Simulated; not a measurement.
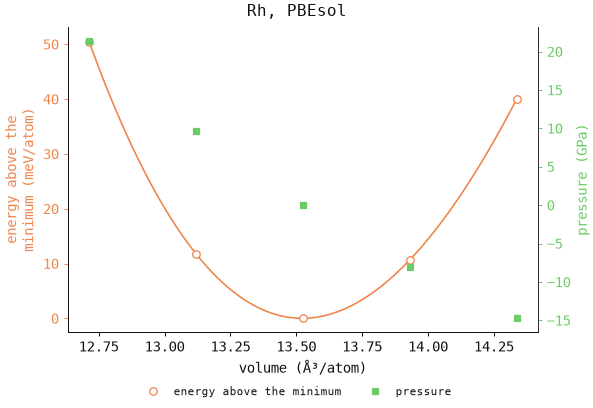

Plotted: energy above the minimum and pressure against volume for Rh, space group P6_3/mmc (No. 194).

Structure:
```cif
data_structure
_symmetry_space_group_name_H-M 'P 1'
_symmetry_Int_Tables_number 1
_cell_length_a 2.6754
_cell_length_b 2.6754
_cell_length_c 8.7271
_cell_angle_alpha 90.000
_cell_angle_beta 90.000
_cell_angle_gamma 120.000
_cell_volume 54.10
loop_
_atom_site_label
_atom_site_type_symbol
_atom_site_fract_x
_atom_site_fract_y
_atom_site_fract_z
_atom_site_occupancy
Rh1 Rh 0.00000 0.00000 0.00000 1
Rh2 Rh 0.33333 0.66667 0.25000 1
Rh3 Rh 0.00000 0.00000 0.50000 1
Rh4 Rh 0.66667 0.33333 0.75000 1
```

Calculation: third-order Birch-Murnaghan fit to density functional energies at scaled volumes of the given relaxed cell, shape and atoms relaxed at each volume (as far as symmetry leaves them free); energies count from the fitted minimum; plane waves with PAW datasets, Γ-centred k mesh. Level: PBEsol, no spin polarisation.

- wave cutoff: 420 eV
- k mesh: 18×18×6
- occupations: Gaussian
- smearing width: 0.1 eV

The numbers behind the figure:

```csv
volume (Å³/atom),energy above the minimum (meV/atom),pressure (GPa)
12.713,50.5,21.34
13.119,11.8,9.71
13.525,0.0,0.01
13.931,10.7,-8.05
14.336,40.0,-14.75
```

Wall time of the runs with 4 atoms in the input, where recorded: PBEsol fixed-volume relaxation (4 runs), 27 to 30 s each on one thread of Intel Xeon Platinum 8259CL (Skylake/Cascade Lake); PBEsol cell relaxation, 59 s on one thread of Arm Neoverse V2. Each time covers all that its run computed. The hosts were shared, and the program was a development build.
